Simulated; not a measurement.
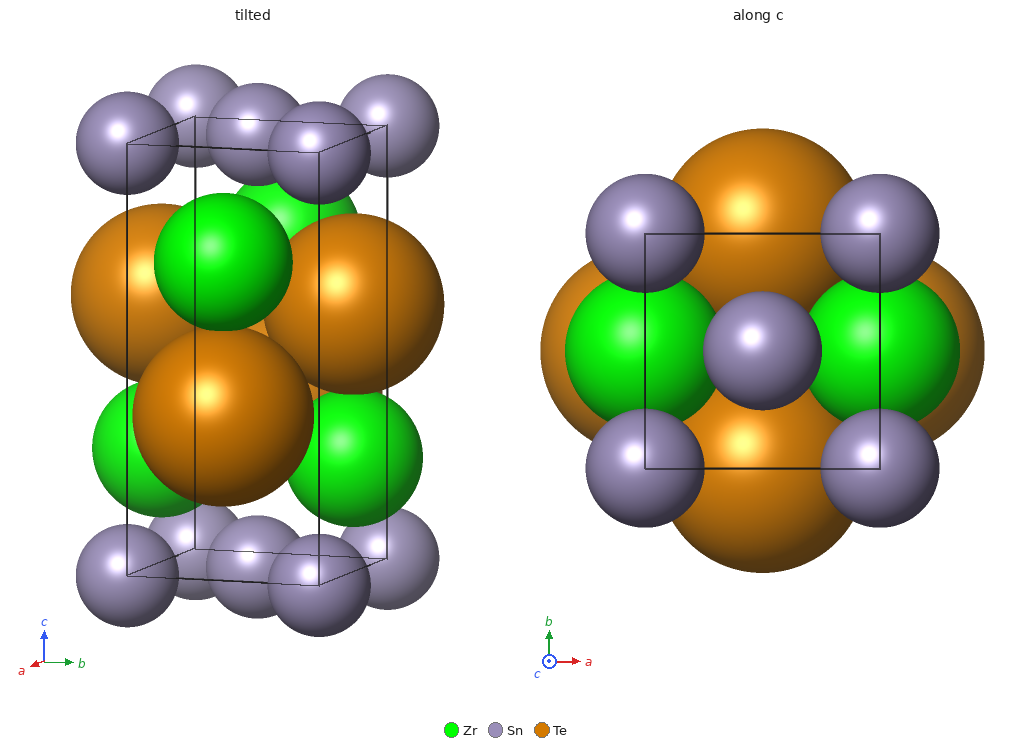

Shown here is a space-filling view of the crystal, taken slightly off an axis and along the c axis. One conventional unit cell is framed, with atoms on its boundary repeated.

ZrSnTe, PbFCl type, space group P4/nmm (No. 129), a = 4.104 Å, b = 4.104 Å, c = 8.800 Å, α = 90.00°, β = 90.00°, γ = 90.00°. Its origin is a structure listed in the Materials Project. Earlier steps of the study may have refined or changed the cell and positions. It was run through an electronic-structure code as a DFT input.

This one geometry was computed with an electronic-structure code (DFT, plane waves, PAW) at four levels of theory: PBEsol, PBE with spin-orbit coupling, r2SCAN and PBE.

**Which level gives the highest pressure at this volume, and what does that say about its equilibrium volume?**

Highest: PBE with spin-orbit coupling (0.0 GPa) and PBE (0.0 GPa), which points to the largest equilibrium volume. Lowest, with the smallest volume: PBEsol (-3.7 GPa). Levels within 0.5 GPa of each other can't be told apart.

**How does the band gap change with the level of theory?**

All levels give a metal.

**Collect the results in a table.**

| level | cutoff (eV) | k-mesh of the run's cell | gap (eV) | pressure (GPa) |
| --- | --- | --- | --- | --- |
| PBEsol | 420 | 10×10×4 | metal | -3.7 |
| PBE with spin-orbit coupling | 420 | 10×10×4 | metal | 0.0 |
| r2SCAN | 500 | 10×10×4 | metal | -0.6 |
| PBE | 420 | 10×10×4 | metal | 0.0 |

Gaps are taken on the k-mesh or band path of each run.

Wall-clock times with 6 atoms in the input: PBEsol single point, 82 s; PBE single point, 83 s; r2SCAN single point, 2 min; PBE single point with spin-orbit coupling, 4.2 min. They ran on one thread of Intel Xeon 6975P-C (Granite Rapids). Launch command: `dft run input.yaml --threads 1 --pin off --max-ram 2560MiB --backend cpu --events-out ev --progress --plain --runs-dir out`. Each time covers all that its run computed. The hosts were shared, so the times are rough. The program was a development build.
